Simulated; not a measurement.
## Run report: CrAu₄, band-structure calculation (part 1 of 2)

- system: CrAu₄ (10 atoms in the cell)
- method: DFT PBE, scalar-relativistic, plane waves, PAW, spin-polarised

The structure derives from a Materials Project entry. Figures and captions count atoms from 1; the log counts them from 0 in places.

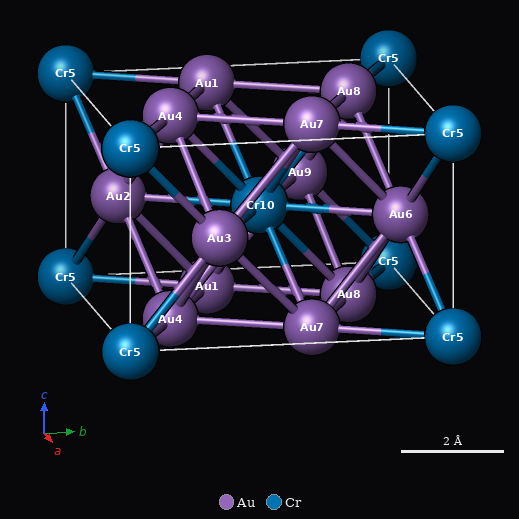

The structure (ball-and-stick view of the cell of the calculation, set on other vectors, seen slightly off an axis; atoms are numbered from 1 in the order of the input). An atom can appear more than once, as a periodic image. Near neighbours in the periodic cell (some may lie outside the picture): Au has 9 Au at 2.87 to 2.96 Å and 3 Cr at 2.89 to 2.90 Å; Cr has 12 Au at 2.89 to 2.90 Å.

Results in brief

| quantity | value |
| --- | --- |
| outcome | converged |
| space group (tolerance 0.01 Å) | I4/m (87) |
| electrons treated | 180 |
| free energy | −111949.9998 eV |
| Fermi energy | 18.634 eV |
| gap on the k-point mesh | none (metallic) |
| net moment of the cell | 0.00 μB |
| integrated absolute moment | 8.31 μB |
| pressure | 0.00 GPa |
| largest force (length of the vector) | 0.001 eV/Å |
| hardware | 4 threads of Arm Neoverse V2, 24 GiB of memory available, shared host |
| wall time | 3.3 min (CPU time 13 min) |
| peak memory | 3.7 GiB |

The program warns: the state was not tested for a lower one. Spin–orbit coupling is left out, which matters for Au.

The input
```yaml
crystal:
  lattice:
    - [0.0, 6.4922661985, 0.0]
    - [6.4922661985, 0.0, 0.0]
    - [6.4922661985, 6.4922661985, -4.1208550612]
  atoms:
    - { symbol: Au, position: [0.3967711072, 0.2033667726, 0.0] }
    - { symbol: Au, position: [0.6032288546, 0.7966331882, 0.5] }
    - { symbol: Au, position: [0.7966331882, 0.3967711454, 0.5] }
    - { symbol: Au, position: [0.2033667726, 0.6032288928, 0.0] }
    - { symbol: Cr, position: [1.0, 0.0, 0.0], spin: 3.95 }
    - { symbol: Au, position: [0.3967711454, 0.2033668118, 0.5] }
    - { symbol: Au, position: [0.6032288928, 0.7966332274, 0.0] }
    - { symbol: Au, position: [0.7966332274, 0.3967711072, 0.0] }
    - { symbol: Au, position: [0.2033668118, 0.6032288546, 0.5] }
    - { symbol: Cr, position: [1.0, 0.0, 0.5], spin: -3.95 }
basis:
  ecutwfc: 420
  ecutrho_ratio: 4
kpoints:
  mp_grid: { grid: [8, 8, 4] }
  band_path:
    path:
      - [[0.0, 0.0, 0.0], [0.5, 0.5, 1.0], [0.0, 1.0, 1.0], [0.0, 0.0, 0.0], [0.0, 0.0, -0.70144294]]
      - [[0.0, 1.0, 0.70144294], [0.0, 1.0, 1.0]]
      - [[0.5, 0.5, 1.0], [0.5, 0.5, 0.5], [0.0, 0.5, 0.0], [0.0, 0.0, 0.0]]
    npoints: 10
hamiltonian:
  xc: pbe
scf:
  occupations: { method: gaussian, width: 0.05 }
  lower_state_search: "off"
  n_extra_bands: 56
output:
  forces: true
  stress: true
  eigenvalues: true
  populations: true
  dos: { projected: true, de: 0.02, nscf_kmesh: { grid: [12, 12, 6] } }
  bader: false
  write_density: true
  write_potential: true
  elf: true
  volumetric_format: npy
magnetization:
  spin_polarized: true
checkpoint:
  read: start.run
  write: ck
  compress: false
  write_wavefunctions: false
  write_every: 100000
```

Launched with:
```bash
dft run input.yaml --threads 4 --pin off --max-ram 7168MiB --backend cpu --events-out ev --progress --plain --runs-dir out
```

The program's output
```
Warning: checkpoint.read: spin seed differs: saved f9a7ede8fd46…, current 59bd431288bd…; the loaded state replaces the seed-built initial guess (but the starting_ns of a DFT+U solve that opens without the state's occupation matrices), so the run may converge into the producing seed's basin, or, where the symmetry group that follows from this deck's starting moments and starting_ns does not hold the saved magnetisation, lose that magnetisation at its first build. Where atoms have moved since the state was saved, this difference can also decide whether moments are moved with them. A self-consistent run of this deck without the state starts from its starting moments and, under a DFT+U term, its starting_ns
scf.n_extra_bands = 56 over 90 filled bands (N_el = 180.0): the run solves 146 bands
Engine: dft, aarch64-unknown-linux-gnu
Pseudopotentials: kind: paw
Pseudopotential: Au, paw, valence charge 19, recommended cutoff 420 eV (normal), Au.paw
Pseudopotential: Cr, paw, valence charge 14, recommended cutoff 420 eV (normal), Cr.paw
Functional definition: PBE
  parameter kappa = 0.804
  parameter beta = 0.06672455060314922
  exchange = pbe_x(kappa = kappa, mu = beta*pi^2/3)
  correlation = pbe_c(beta = beta)
Crystal: 10 atoms, lattice volume = 173.692 Å³
Basis set: ecut = 420 eV, 3369 PW (Γ), exchange–correlation on 90×90×144 points (8 copies of the dense FFT grid, shifted against one another)
Bands: 146, of which v1, the nominal top of the filled ones, is band 90 counted from 1 (89 counted from 0)
Symmetry: 8 space group operations
Space group: P4/m (ITA 83), of the structure as read, at distance tolerance 5.6e-5 Å
Magnetic group: BNS 83.50 (UNI 710), of the structure as read, at distance tolerance 5.6e-5 Å
k-points: 46 of 256
Non-local potential: Au, projectors of the file, l = 0: 3, l = 1: 2, l = 2: 2, l = 3: 1
Non-local potential: Cr, projectors of the file, l = 0: 3, l = 1: 2, l = 2: 3, l = 3: 1
PAW form: soft (Blöchl's): semilocal exchange-correlation on the pseudo side does not see the compensation charge
PAW one-centre angular grid: Au, 590 points (default); XC on 64 Gauss nodes
PAW one-centre angular grid: Cr, 590 points (default); XC on 64 Gauss nodes
Initial density: read from a saved state, or passed on in memory by an earlier SCF of this step, an earlier step, the calling program or the single point that the run made first
Starting moments: Σ|m| = 7.9 μB on 2 of 10 sites; this step starts from the density that it was given
Initial wavefunctions: pseudopotential atomic-orbital guess
Functional: x = pbe(κ = 0.804, μ = 0.2195149727645171), c = pbe(β = 0.06672455060314922)
the translation (0, 0, 0.5) carries every atom to within crystal.symmetry.tolerance of an atom of its element with the starting moment reversed, but both spin channels are solved: the run starts from a saved state that isn't shown to keep it, or this solve from the single point that its walk made first
iter 1 solved again at ethr=2.62e-9 eV; its pass at ethr=3.10e-3 eV (dr2=4.72e-6 eV) is discarded
SCF iter   1: F=—  HF=-111949.999851 eV  |F-HF|=—  |Δ(HF+E_count)|=         —  Δρ=2.19e-7 (↑2.19e-7 ↓8.63e-8)  dr2=3.08e-10  dr2_m=1.04e-11  M=0.000 μB ∫|m|=8.283 μB  β_m=0.30  ethr=2.62e-9  ⟨swp⟩=10.8  Hψ=107884  notcnv=0  defer=57
preconditioner: auto → Kerker (q_TF=auto, 2.745 Å⁻¹)  [metal: Δε(μ)=0.060 eV  Ē_g=15.937 eV  σ=0.050 eV  W_gap=0.47  n_scr=66 (ndim 8)  ℏωp=28.2 eV  f_vac=0.000  D(μ)=4.30/eV (n_scr^D=30)]
spin=Collinear: Kerker preconditioning applied to the charge; magnetization (m = ρ↑ − ρ↓) channel mixes plain (no charge-response kernel on spin).
SCF iter   2: F=-111949.999846 eV  HF=-111949.999846 eV  |F-HF|=2.91e-11  |Δ(HF+E_count)|=   5.21e-6  Δρ=1.27e-7 (↑1.27e-7 ↓9.21e-8)  dr2=2.66e-11  dr2_m=9.37e-12  M=-0.000 μB ∫|m|=8.283 μB  ethr=1.00e-12  ⟨swp⟩=14.2  Hψ=79681  notcnv=0
SCF 1 converged in 2 iterations: F = -111949.999846 eV  dr2 = 2.66e-11
  greatest PAW one-centre occupation: 1.000 electrons in one spin orbital (limit 2), on the Au atom at site 7 (counted from 0), in its partial waves of l = 0
NSCF: frozen V_eff on 83 k-points
the translation (0, 0, 0.5) carries every atom to within crystal.symmetry.tolerance of an atom of its element with the starting moment reversed, but both spin channels are solved: the SCF whose density it solves on was not solved under it
NSCF: frozen V_eff on 134 k-points
the translation (0, 0, 0.5) carries every atom to within crystal.symmetry.tolerance of an atom of its element with the starting moment reversed, but both spin channels are solved: the SCF whose density it solves on was not solved under it
SCF converged after 2 iterations
Magnetization: -0.0000 μB (90.0000 up, 90.0000 down)
Absolute magnetization: 8.3135 μB (∫|ρ↑−ρ↓|, with the PAW one-centre terms)
Spin contamination: 4.2320 ħ² per cell (⟨S²⟩ above its minimum at these occupations)
Per-site moments (μB) at R_I (Å): [(-0.030803355092286253, 1.1843782617936147), (0.030803387115871807, 1.1843782617936147), (0.0308033871158723, 1.1843782617936147), (-0.03080335509228633, 1.1843782617936147), (3.5883824222788707, 1.1940223748802943), (0.03080338711587183, 1.1843782617936147), (-0.03080335509228598, 1.1843782617936147), (-0.03080335509228637, 1.1843782617936147), (0.030803387115872296, 1.1843782617936147), (-3.5883838137601294, 1.1940225138045442)]
Free energy (F): -111949.999846 eV
Harris-Foulkes:  -111949.999846 eV  (|F-HF|=2.91e-11)
Internal energy: -111949.994469 eV  (E = F + TS)
E sigma→0 (E₀):  -111949.997158 eV
Entropy (-TS):   -0.005377 eV (-0.538 meV/atom)
Fermi energy:    18.634165 eV
--- Per-component energies (eV) ---
  E_band       = -2260.259484
  E_kinetic    = 5515.274094
  E_local      = -17191.540048  (includes V_loc(G=0)·N_el)
  E_nonlocal   = 756.853117
  E_hartree    = 7295.874448
  E_xc         = -2099.948227
  E_vxc        = -2553.342049  (∫ρ·V_xc dr)
  E_paw        = -80049.285706  (= ΣΔE_a)
  E_vpaw       = -3379.265640  (= ΣTr[D̂ρ^β])
  E_aug_tail   = 0.012238  (compensation charges beyond the density's cutoff)
  E_ewald      = -26177.234385
  E_smearing   = -0.005377  (= −TS)
  E_closure    = -0.000000  (closes the sum)
  Σ components = -111949.999846   (vs F -111949.999846, Δ=0.00e0)
--- Forces (eV/Å), atoms counted from 1 ---
  atom   1  Au    -0.00028958     0.00052669     0.00000000
  atom   2  Au     0.00029230    -0.00052500     0.00000000
  atom   3  Au     0.00052500     0.00029230     0.00000000
  atom   4  Au    -0.00052669    -0.00028958     0.00000000
  atom   5  Cr     0.00000000    -0.00000000     0.00000000
  atom   6  Au    -0.00029230     0.00052500     0.00000000
  atom   7  Au     0.00028958    -0.00052669     0.00000000
  atom   8  Au     0.00052669     0.00028958     0.00000000
  atom   9  Au    -0.00052500    -0.00029230     0.00000000
  atom  10  Cr     0.00000000    -0.00000000     0.00000000
  max |Σ_I F_I| component: 1.01e-28 eV/Å
--- Stress (GPa, compression-positive) ---
        0.000309       0.000000       0.000000
       -0.000000       0.000309       0.000000
        0.000000       0.000000      -0.002001
  P = ⅓ Tr σ = -0.0005 GPa (-0.005 kbar)
--- Band table (eV; the first three rows and the last of 92) ---
  k-point 0 ↑: bands = ["-86.9304", "-86.9261", "-86.9261", "-86.9252", "-86.9070", "-86.9046", "-86.9046", "-86.9041", "-53.9695", "-50.3309", "-38.4345", "-38.4311", "-38.4208", "-38.4010", "-38.4010", "-38.4003", "-38.3856", "-38.3827", "-38.3827", "-38.3825", "-38.3825", "-38.3677", "-38.3528", "-38.3344", "-38.3313", "-38.3301", "-38.3301", "-38.3194", "-38.3194", "-38.3174", "-38.2980", "-38.2880", "-38.2806", "-38.2806", "-25.3484", "-25.3484", "-25.3350", "-21.7575", "-21.7511", "-21.7511", "9.3640", "12.0336", "12.0995", "12.0995", "12.2922", "12.7104", "12.8431", "12.8431", "12.8517", "12.8578", "13.0407", "13.0687", "13.1178", "13.4090", "13.4090", "13.4138", "13.4899", "13.5355", "13.5355", "13.6730", "13.6730", "13.8958", "14.0941", "14.1773", "14.1773", "14.6943", "14.7992", "14.7992", "15.2300", "15.4239", "15.4370", "15.4643", "15.5147", "15.5147", "15.6033", "15.6584", "15.6584", "16.2282", "16.3666", "16.3666", "16.3870", "16.5169", "16.5639", "16.6399", "16.9272", "16.9272", "17.8484", "17.9126", "18.1453", "18.1453", "19.3952", "19.7407", "20.3690", "20.5541", "20.5541", "20.9003", "20.9003", "21.0810", "22.1648", "22.2109", "24.7332", "25.4440", "25.6715", "25.6715", "26.5049", "26.5049", "27.0203", "27.1639", "27.1975", "28.7579", "28.7579", "29.1478", "29.3297", "29.3916", "29.3916", "29.6245", "29.9615", "29.9615", "30.2799", "30.4659", "30.4659", "30.7549", "31.1446", "32.2836", "32.7896", "32.7896", "33.1592", "33.4363", "35.4529", "36.7519", "36.7519", "36.7671", "37.1838", "37.2493", "37.2493", "37.5354", "37.7387", "37.7387", "37.8223", "37.8964", "38.4160", "39.1371", "39.1868", "39.2090", "39.2090", "39.8109"]
```
